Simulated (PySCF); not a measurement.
## Two runs on Al

System: Al (Fm-3m, 1 atom in the cell).
Method of run A: Kohn-Sham DFT of a periodic cell in Gaussian orbitals, PBEsol, DZVP-MOLOPT-SR/GTH-PBE, no spin polarisation (PySCF 2.14.0).

The structure derives from an entry of the Crystallography Open Database. Its volume is 0.94 times that of the source entry. Text and figures count atoms from 1; the logs count them from 0 in places.

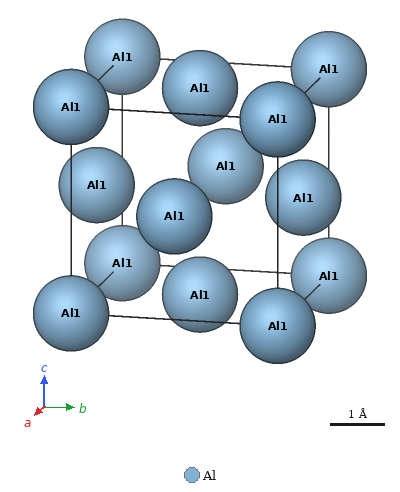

The input geometry (spheres-only view of the cell 4 times as large as that of the calculation, set on its symmetry axes, seen slightly off an axis; atoms are numbered from 1 in the order of the input).

The input, run A:
```python
import json
import numpy as np
from pyscf.pbc import gto, scf, dft, df

cell = gto.Cell()
cell.a = '''
  0.0000000000    1.9834708509    1.9834708509
  1.9834708509    0.0000000000    1.9834708509
  1.9834708509    1.9834708509    0.0000000000'''
cell.atom = '''
Al   0.0000000000    0.0000000000    0.0000000000'''
cell.unit = 'A'
cell.basis = 'DZVP-MOLOPT-SR-GTH-q3'
cell.pseudo = 'GTH-PBE-q3'
cell.ke_cutoff = 50  # hartree
cell.exp_to_discard = 0.02
cell.precision = 1e-08
cell.space_group_symmetry = True
cell.symmorphic = False
cell.max_memory = 2940  # MB
cell.verbose = 4
cell.build()

res = {}
kpts = cell.make_kpts([12, 12, 12], space_group_symmetry=True, time_reversal_symmetry=True)
cell.space_group_symmetry = False  # the mesh holds the operations; no search on the supercells of the integral code
mf = dft.KRKS(cell, kpts, xc='pbesol')
mf = mf.multigrid_numint()
mf = mf.smearing(sigma=0.00183747, method='fermi')  # hartree
mf.conv_tol = 1e-07
mf.max_cycle = 60

mf.kernel()
res.update(converged=bool(mf.converged), e_tot=mf.e_tot, nelec=cell.nelectron, nao=cell.nao, mesh=list(map(int, cell.mesh)), a=cell.lattice_vectors().tolist(), coords=cell.atom_coords().tolist(),
           mo_energy=[np.real(x).tolist() for x in mf.mo_energy], mo_occ=[np.real(x).tolist() for x in mf.mo_occ])
res.update(e_free=mf.e_free, e_zero=mf.e_zero)
res.update(kpts=kpts.kpts_scaled_ibz.tolist(), weights=kpts.weights_ibz.tolist())
res['parts'] = {k: float(np.real(v)) for k, v in mf.scf_summary.items() if np.isscalar(v)}
json.dump(res, open('results.json', 'w'))
if not mf.converged:
    raise SystemExit('SCF not converged')

print('levels (eV)')
for i, kp in enumerate(res['kpts'][:40]):
    print('k %7.4f %7.4f %7.4f  ' % tuple(kp), ' '.join('%.3f' % (x * 27.211386) for x in res['mo_energy'][i][:7]))

mf = mf.to_khf()  # unfold to the whole mesh
kpts = mf.kpts
# Mulliken populations
dm, s = np.asarray(mf.make_rdm1()), np.asarray(mf.get_ovlp())
sites = cell.aoslice_by_atom()[:, 2:]
tot = np.einsum('kij,kji->i', dm, s).real / len(kpts)
res['mulliken'] = [cell.atom_charge(i) - tot[a0:a1].sum() for i, (a0, a1) in enumerate(sites)]
print('Mulliken charges', np.round(res['mulliken'], 5))
res['done'] = True
json.dump(res, open('results.json', 'w'))
```

Command:
```bash
OMP_NUM_THREADS=2 python -u run.py > log
```

Hardware: 2 threads of Intel Xeon (Sapphire Rapids), 128 GiB of memory available, shared host.

Output, shortened to warnings, some set-up lines, iterations and results (run A):
```
k-points in IBZ                         weights
[...]
cycle= 1 E= -2.06973806503102  delta_E= 0.0258  |g|= 0.0825  |ddm|= 16.7
cycle= 2 E= -2.06978868183972  delta_E= -5.06e-05  |g|= 0.00264  |ddm|= 1.21
cycle= 3 E= -2.06978808089066  delta_E= 6.01e-07  |g|= 6.29e-05  |ddm|= 0.0366
cycle= 4 E= -2.06978809353155  delta_E= -1.26e-08  |g|= 3.49e-07  |ddm|= 0.000766
    sigma = 0.00183747  Optimized mu = 0.311018361052  entropy = 0.073988223409
nelec by numeric integration = 3.0000000000000213
    Total E(T) = -2.06978809340048  Free energy = -2.06992404454135  E0 = -2.06985606897092
Extra cycle  E= -2.06978809340048  delta_E= 1.31e-10  |g|= 1.72e-08  |ddm|= 4.51e-06
converged SCF energy = -2.06978809340048
levels (eV)
k  0.0000  0.0000  0.0000   -2.934 21.802 21.802 21.802 24.065 24.065 24.065
k  0.5000  0.5000  0.0000   5.530 6.949 14.055 14.565 14.565 19.570 34.977
k  0.5000  0.5000  0.5000   3.734 4.113 20.736 20.736 20.971 20.971 26.017
k  0.5833  0.5833 -0.0000   3.392 9.570 14.369 14.785 14.785 19.873 34.393
k  0.5833  0.5833  0.5833   1.843 6.354 20.274 20.274 21.791 21.791 26.115
k  0.6667  0.6667  0.0000   1.147 13.324 15.321 15.446 15.446 20.742 32.970
k  0.6667  0.6667  0.3333   5.135 7.434 9.087 16.364 19.016 28.684 29.931
k  0.6667  0.6667  0.6667   0.134 9.113 20.064 20.064 23.030 23.030 26.357
k  0.7500  0.4167  0.4167   5.722 7.278 9.180 15.625 17.961 25.918 30.906
k  0.7500  0.5000  0.2500   7.672 7.672 8.637 10.025 26.025 26.468 26.468
k  0.7500  0.7500  0.0000   -0.635 16.556 16.556 16.906 17.770 21.992 31.348
k  0.7500  0.7500  0.2500   3.340 7.799 12.496 16.070 18.573 26.281 28.835
k  0.7500  0.7500  0.3333   5.180 5.612 11.591 16.587 19.303 28.037 28.665
k  0.7500  0.7500  0.4167   3.349 7.711 11.130 17.462 20.437 27.534 30.228
k  0.7500  0.7500  0.5000   1.657 9.848 11.557 18.712 21.909 27.317 27.440
k  0.7500  0.7500  0.7500   -1.206 12.216 20.191 20.191 24.445 24.445 26.570
k  0.8333  0.4167  0.4167   6.004 7.422 9.592 15.010 16.954 22.944 33.066
k  0.8333  0.5000  0.3333   6.479 7.905 9.350 11.199 21.924 23.883 31.123
k  0.8333  0.5000  0.5000   3.887 9.597 10.257 15.230 17.272 23.181 31.775
k  0.8333  0.5833  0.2500   5.605 7.912 9.497 11.951 24.307 26.694 27.250
k  0.8333  0.5833  0.3333   6.208 7.682 9.530 11.298 23.420 26.078 28.214
k  0.8333  0.5833  0.4167   4.382 9.594 10.323 11.595 22.188 24.095 28.993
k  0.8333  0.5833  0.5833   1.653 10.494 13.812 15.895 18.192 23.885 29.825
k  0.8333  0.6667  0.3333   5.660 6.089 11.689 12.492 24.370 24.777 29.047
k  0.8333  0.6667  0.4167   3.839 8.190 11.514 13.102 23.887 25.361 27.134
k  0.8333  0.6667  0.5000   2.157 10.329 11.966 14.353 22.945 24.680 26.950
k  0.8333  0.8333 -0.0000   -1.913 18.118 18.118 18.971 21.910 23.728 28.931
k  0.8333  0.8333  0.1667   -0.123 11.741 17.013 18.175 19.542 25.012 28.087
k  0.8333  0.8333  0.2500   1.338 8.787 16.508 16.967 19.635 26.933 26.939
k  0.8333  0.8333  0.3333   3.156 6.168 15.272 17.264 20.049 25.927 28.379
k  0.8333  0.8333  0.4167   3.832 5.374 14.451 17.917 20.856 25.179 28.812
[...]
```

For run B the input was changed thus:
```diff
-  0.0000000000    1.9834708509    1.9834708509
-  1.9834708509    0.0000000000    1.9834708509
-  1.9834708509    1.9834708509    0.0000000000'''
+  0.0000000000    2.0112152952    2.0112152952
+  2.0112152952    0.0000000000    2.0112152952
+  2.0112152952    2.0112152952    0.0000000000'''
```

How does run B compare with run A?

With the same functional and potentials, run B lies 11.5 meV per atom lower. The volume per atom goes from 15.61 to 16.27 Å³. The number of SCF iterations is the same.

Output, shortened to warnings, some set-up lines, iterations and results (run B):
```
k-points in IBZ                         weights
[...]
cycle= 1 E= -2.07017634465782  delta_E= 0.0122  |g|= 0.0838  |ddm|= 16.5
cycle= 2 E= -2.07023052314345  delta_E= -5.42e-05  |g|= 0.00278  |ddm|= 1.14
cycle= 3 E= -2.07022999846803  delta_E= 5.25e-07  |g|= 6.72e-05  |ddm|= 0.0343
cycle= 4 E= -2.07023000987994  delta_E= -1.14e-08  |g|= 2.92e-07  |ddm|= 0.000771
    sigma = 0.00183747  Optimized mu = 0.294808586754  entropy = 0.0633153141347
nelec by numeric integration = 3.000000000000021
    Total E(T) = -2.07023000976864  Free energy = -2.07034634975891  E0 = -2.07028817976377
Extra cycle  E= -2.07023000976864  delta_E= 1.11e-10  |g|= 1.39e-08  |ddm|= 3.57e-06
converged SCF energy = -2.07023000976864
levels (eV)
k  0.0000  0.0000  0.0000   -3.077 21.163 21.163 21.163 23.044 23.044 23.044
k  0.5000  0.5000  0.0000   5.188 6.526 13.638 13.927 13.927 18.737 33.894
k  0.5000  0.5000  0.5000   3.460 3.734 20.077 20.077 20.148 20.148 25.108
k  0.5833  0.5833  0.0000   3.084 9.106 13.947 14.143 14.143 19.041 33.337
k  0.5833  0.5833  0.5833   1.573 5.964 19.547 19.547 21.028 21.028 25.203
k  0.6667  0.6667  0.0000   0.893 12.778 14.792 14.792 14.883 19.904 31.973
k  0.6667  0.6667  0.3333   4.790 7.050 8.579 15.692 18.375 27.719 28.906
k  0.6667  0.6667  0.6667   -0.093 8.658 19.335 19.335 22.241 22.241 25.436
k  0.7500  0.4167  0.4167   5.369 6.881 8.685 14.967 17.341 25.036 29.894
k  0.7500  0.5000  0.2500   7.282 7.282 8.270 9.355 25.036 25.677 25.677
k  0.7500  0.7500  0.0000   -0.845 15.883 15.883 16.434 17.081 21.148 30.408
k  0.7500  0.7500  0.2500   3.034 7.380 11.946 15.405 17.937 25.383 27.897
k  0.7500  0.7500  0.3333   4.870 5.203 11.056 15.912 18.652 27.122 27.683
k  0.7500  0.7500  0.4167   3.042 7.300 10.595 16.769 19.766 26.634 29.185
k  0.7500  0.7500  0.5000   1.391 9.408 10.989 17.993 21.206 26.471 26.561
k  0.7500  0.7500  0.7500   -1.397 11.686 19.461 19.461 23.598 23.598 25.631
k  0.8333  0.4167  0.4167   5.652 7.000 9.110 14.363 16.361 22.123 31.994
k  0.8333  0.5000  0.3333   6.116 7.478 8.923 10.581 21.254 22.998 30.183
k  0.8333  0.5000  0.5000   3.568 9.178 9.724 14.580 16.673 22.356 30.757
k  0.8333  0.5833  0.2500   5.250 7.517 9.006 11.354 23.483 25.897 26.328
k  0.8333  0.5833  0.3333   5.844 7.280 9.072 10.690 22.662 25.160 27.366
k  0.8333  0.5833  0.4167   4.052 9.161 9.891 10.933 21.511 23.203 28.097
k  0.8333  0.5833  0.5833   1.386 10.017 13.238 15.233 17.574 23.046 28.860
k  0.8333  0.6667  0.3333   5.338 5.672 11.227 11.832 23.503 24.034 28.107
k  0.8333  0.6667  0.4167   3.521 7.769 11.002 12.478 23.109 24.505 26.279
k  0.8333  0.6667  0.5000   1.879 9.879 11.407 13.720 22.251 23.761 26.118
k  0.8333  0.8333 -0.0000   -2.088 17.421 17.421 18.441 20.934 23.006 27.889
k  0.8333  0.8333  0.1667   -0.344 11.228 16.332 17.468 18.917 24.148 27.155
k  0.8333  0.8333  0.2500   1.080 8.342 15.862 16.287 18.975 25.990 26.048
k  0.8333  0.8333  0.3333   2.855 5.781 14.654 16.579 19.373 25.069 27.348
k  0.8333  0.8333  0.4167   3.520 5.001 13.848 17.219 20.164 24.349 27.770
[...]
```

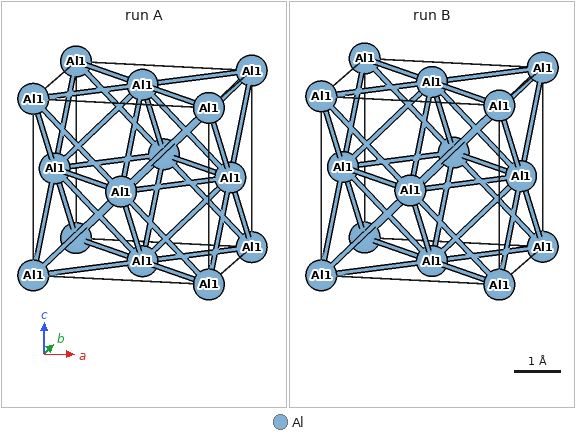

The two input geometries at one scale (ball-and-stick view of the cell 4 times as large as that of the calculation, set on its symmetry axes, seen slightly off an axis). The atoms keep their places relative to the cell (all moves are under 0.005 Å). The drawn cell changes as follows: a = b = c 3.967 → 4.022 Å (+1.4 %); the volume changes by +4.3 %. Among the contacts that change: Al1–Al1 2.805 → 2.844 Å.

The two runs side by side:

| quantity | run A | run B |
| --- | --- | --- |
| outcome | converged | converged |
| free energy per atom (eV) | −56.3255 | −56.3370 |
| energy per atom, smearing taken to zero (eV) | −56.3237 | −56.3354 |
| gap on the mesh (eV) | 0.00 | 0.00 |
| volume per atom (Å³) | 15.61 | 16.27 |
| SCF iterations | 4 | 4 |
| irreducible k-points | 72 | 72 |
| basis functions | 13 | 13 |
| wall time (shared host) | 50 s | 45 s |
